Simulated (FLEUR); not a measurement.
# ZrB: 7 runs along one coordinate

System: ZrB (Fm-3m, 2 atoms in the cell).
Method: Kohn-Sham DFT of a periodic cell, PBEsol, all-electron, no spin polarisation (FLEUR MaX-R8.1 (later development tree)).

The 7 runs differ only in the geometry, by an even scaling of the cell at fixed fractional positions. The structure derives from an entry of the Crystallography Open Database.

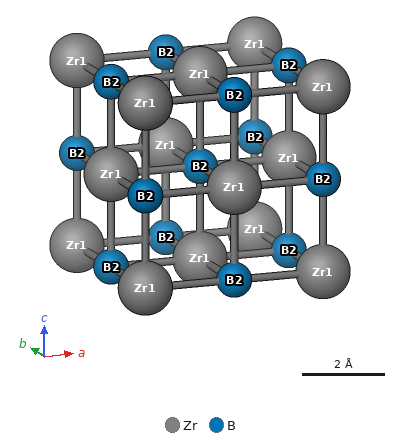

Figure 1. The structure of run 4 (ball-and-stick view of the cell 4 times as large as that of the calculation, set on its symmetry axes, seen slightly off an axis; atoms are numbered from 1 in the order of the input). An atom can appear more than once, as a periodic image.

### Input of run 4
```
<?xml version="1.0" encoding="UTF-8" standalone="no"?>
<fleurInput fleurInputVersion="0.39">
   <comment>
      ZrB                                                                                                 
   </comment>
   <calculationSetup>
      <cutoffs Kmax="4.65" Gmax="14.4" GmaxXC="14.4" numbands="0"/>
      <scfLoop itmax="60" minDistance="0.00001" maxIterBroyd="15" imix="Anderson" alpha="0.05" precondParam="0.0" spinf="2.0" sdNocoIR="T"/>
      <coreElectrons ctail="T" frcor="F" kcrel="0" coretail_lmax="0"/>
      <xcFunctional name="PBEs" relativisticCorrections="F"/>
      <magnetism jspins="1"/>
      <soc l_soc="F" theta="0.0" phi="0.0" spav="F"/>
      <expertModes spex="0" secvar="F"/>
      <geometryOptimization l_f="T" forcealpha="1.0" forcemix="BFGS" epsdisp="0.0005" epsforce="0.0002"/>
      <ldaU l_linMix="F" mixParam="0.05" spinf="1.0"/>
   </calculationSetup>
   <cell>
      <bzIntegration valenceElectrons="15.0" mode="hist" fermiSmearingEnergy="0.00183747">
         <kPointListSelection listName="default-1"/>
         <!-- k-points included here -->
         <xi:include xmlns:xi="http://www.w3.org/2001/XInclude" href="kpts.xml"> </xi:include>
      </bzIntegration>
      <!-- symmetry operations included here -->
      <xi:include xmlns:xi="http://www.w3.org/2001/XInclude" href="sym.xml"> </xi:include>
      <bulkLattice scale="1.0">
         <bravaisMatrix>
            <row-1>    0.0000000000000000     4.3936132396950001     4.3936132396950001</row-1>
            <row-2>    4.3936132396950001     0.0000000000000000     4.3936132396950001</row-2>
            <row-3>    4.3936132396950001     4.3936132396950001     0.0000000000000000</row-3>
         </bravaisMatrix>
      </bulkLattice>
   </cell>
   <atomSpecies>
      <species name="Zirconium (Zr)" element="Zr" atomicNumber="40">
         <mtSphere radius="2.39" gridPoints="817" logIncrement="0.016"/>
         <atomicCutoffs lmax="10" lnonsphr="10"/>
         <electronConfig flipSpins="F">
            <coreConfig>(1s1/2) (2s1/2) (2p1/2) (2p3/2) (3s1/2) (3p1/2) (3p3/2) (3d3/2) (3d5/2)</coreConfig>
            <valenceConfig>(4s1/2) (4p1/2) (4p3/2) (5s1/2) (4d3/2) (4d5/2)</valenceConfig>
            <stateOccupation state="(4d3/2)" spinUp="0.400000" spinDown="0.400000"/>
            <stateOccupation state="(4d5/2)" spinUp="0.600000" spinDown="0.600000"/>
         </electronConfig>
         <energyParameters s="5" p="5" d="4" f="4"/>
         <lo type="SCLO" l="0" n="4" eDeriv="0"/>
         <lo type="SCLO" l="1" n="4" eDeriv="0"/>
         <lo type="SCLO" l="1" n="4" eDeriv="1"/>
         <lo type="SCLO" l="2" n="4" eDeriv="2"/>
         <lo type="SCLO" l="3" n="4" eDeriv="2"/>
      </species>
      <species name="Boron (B)" element="B" atomicNumber="5">
         <mtSphere radius="1.55" gridPoints="529" logIncrement="0.019"/>
         <atomicCutoffs lmax="8" lnonsphr="8"/>
         <electronConfig flipSpins="F">
            <coreConfig>(1s1/2)</coreConfig>
            <valenceConfig>(2s1/2) (2p1/2) (2p3/2)</valenceConfig>
            <stateOccupation state="(2p1/2)" spinUp="0.166667" spinDown="0.166667"/>
            <stateOccupation state="(2p3/2)" spinUp="0.333333" spinDown="0.333333"/>
         </electronConfig>
         <energyParameters s="2" p="2" d="3" f="4"/>
         <lo type="SCLO" l="0" n="2" eDeriv="2"/>
         <lo type="SCLO" l="1" n="2" eDeriv="2"/>
         <lo type="SCLO" l="2" n="3" eDeriv="2"/>
      </species>
   </atomSpecies>
   <atomGroups>
      <atomGroup species="Zirconium (Zr)">
         <relPos label="                   1">.0000000000 .0000000000 .0000000000</relPos>
         <force calculate="T" relaxXYZ="TTT"/>
      </atomGroup>
      <atomGroup species="Boron (B)">
         <relPos label="                   2">1.000/2.000 1.000/2.000 1.000/2.000</relPos>
         <force calculate="T" relaxXYZ="TTT"/>
      </atomGroup>
   </atomGroups>
   <output dos="F" band="F" slice="F">
      <checks vchk="F" cdinf="F"/>
      <bandDOS minEnergy="-.5*Htr" maxEnergy="0.5*Htr" sigma="0.015" storeEVData="T"/>
      <vacuumDOS vacdos="F" integ="F" star="F" nstars="0" locx1="0.0" locy1="0.0" locx2="0.0" locy2="0.0" nstm="0" tworkf="0.0"/>
      <unfoldingBand unfoldBand="F" supercellX="1" supercellY="1" supercellZ="1"/>
      <plotting iplot="0" polar="F">
         <plot TwoD="T" vec1="  1.0  0.0  0.0" vec2="  0.0  1.0  0.0" vec3="  0.0  0.0  1.0" zero="  0.0  0.0  0.0" file="plot"/>
      </plotting>
      <chargeDensitySlicing numkpt="0" minEigenval="0.0" maxEigenval="0.0" nnne="0" pallst="F"/>
      <specialOutput eonly="F"/>
      <moessbauerParams electricFieldGradient="T" isomerShift="T" coreHyperfine="T" valenceHyperfine="T"/>
      <magneticCircularDichroism mcd="F" energyLo="-10.0" energyUp="0.0"/>
   </output>
  <!-- We include the file relax.xml here to enable relaxations (see documentation) -->
  <xi:include xmlns:xi="http://www.w3.org/2001/XInclude" href="relax.xml"> <xi:fallback/> </xi:include>
</fleurInput>
```

Command:
```bash
inpgen -f crystal.txt -profile fastHighL; fleur_MPI
```

Lattice vectors (Å) and fractional positions of run 4:
```
   0.000000    2.325000    2.325000
   2.325000    0.000000    2.325000
   2.325000    2.325000    0.000000
Zr  0.000000  0.000000  0.000000
B   0.500000  0.500000  0.500000
```

Run 6 has the same physical settings and fractional positions; its lattice vectors (Å) are:
```
   0.000000    2.355596    2.355596
   2.355596    0.000000    2.355596
   2.355596    2.355596    0.000000
```

### Results, with one run withheld

```tsv
run	volume per atom (Å³)	free energy per atom, from the lowest run given (meV)
1	11.814	281.82
2	12.065	211.91
3	12.317	152.24
4	12.568	101.97
5	12.819	60.29
6	13.071	?
7	13.322	0.00
```

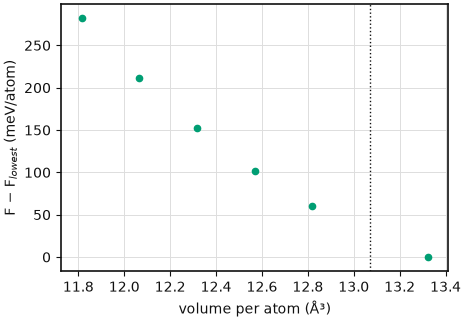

Figure 2. Free energy per atom of the runs given; the dotted line marks run 6.

Estimate the energy of run 6 from the others.

A cubic polynomial in V^(−2/3) (the Birch–Murnaghan form), fitted to the 6 runs given, misses them by at most 0.08 meV per atom. With x = V^(−2/3) − 0.18598 Å⁻², it reads F = 120.87 + 19740 x + 5.7959e+05 x² − 5.9307e+05 x³ (meV per atom). At run 6 it gives 26.46 meV per atom, and the run itself gives 26.53. The fit has no minimum inside this range.

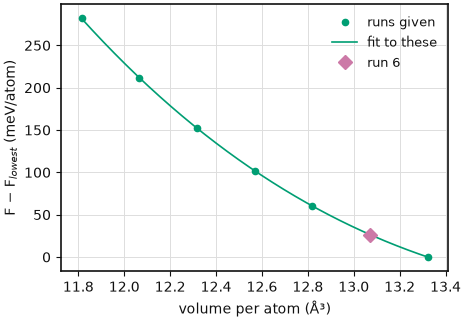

Figure 3. The fit and the withheld run.

### End of the output (run 6)
```
[...]

 Iteration:     6   Distance:       0.46856679 me/bohr^3
Nuclear radius smaller than smallest radial mesh point for atom type 2 -- skipping its core isomer shift
Nuclear radius smaller than smallest radial mesh point for atom type 2 -- skipping its isomer shift

 Iteration:     7   Distance:       0.11602397 me/bohr^3
Nuclear radius smaller than smallest radial mesh point for atom type 2 -- skipping its core isomer shift
Nuclear radius smaller than smallest radial mesh point for atom type 2 -- skipping its isomer shift

 Iteration:     8   Distance:       0.01383967 me/bohr^3
Nuclear radius smaller than smallest radial mesh point for atom type 2 -- skipping its core isomer shift
Nuclear radius smaller than smallest radial mesh point for atom type 2 -- skipping its isomer shift

 Iteration:     9   Distance:       0.00907415 me/bohr^3
Nuclear radius smaller than smallest radial mesh point for atom type 2 -- skipping its core isomer shift
Nuclear radius smaller than smallest radial mesh point for atom type 2 -- skipping its isomer shift

 Iteration:    10   Distance:       0.00133741 me/bohr^3
Nuclear radius smaller than smallest radial mesh point for atom type 2 -- skipping its core isomer shift
Nuclear radius smaller than smallest radial mesh point for atom type 2 -- skipping its isomer shift

 Iteration:    11   Distance:       0.00062142 me/bohr^3
Nuclear radius smaller than smallest radial mesh point for atom type 2 -- skipping its core isomer shift
Nuclear radius smaller than smallest radial mesh point for atom type 2 -- skipping its isomer shift

 Iteration:    12   Distance:       0.00003574 me/bohr^3
Nuclear radius smaller than smallest radial mesh point for atom type 2 -- skipping its core isomer shift
Nuclear radius smaller than smallest radial mesh point for atom type 2 -- skipping its isomer shift

 Iteration:    13   Distance:       0.00000948 me/bohr^3

 ********************************************************************
 Run finished successfully
 Stop message:
   all done
 ********************************************************************
```

Wall-clock times with 2 atoms in the input: PBEsol equation of state (6 runs), 32 to 36 s each; PBEsol single point, 51 s. They ran on one thread of Arm Neoverse V1. The times give a sense of scale, and aren't a controlled comparison. The hosts were shared with other jobs, which can slow a run.
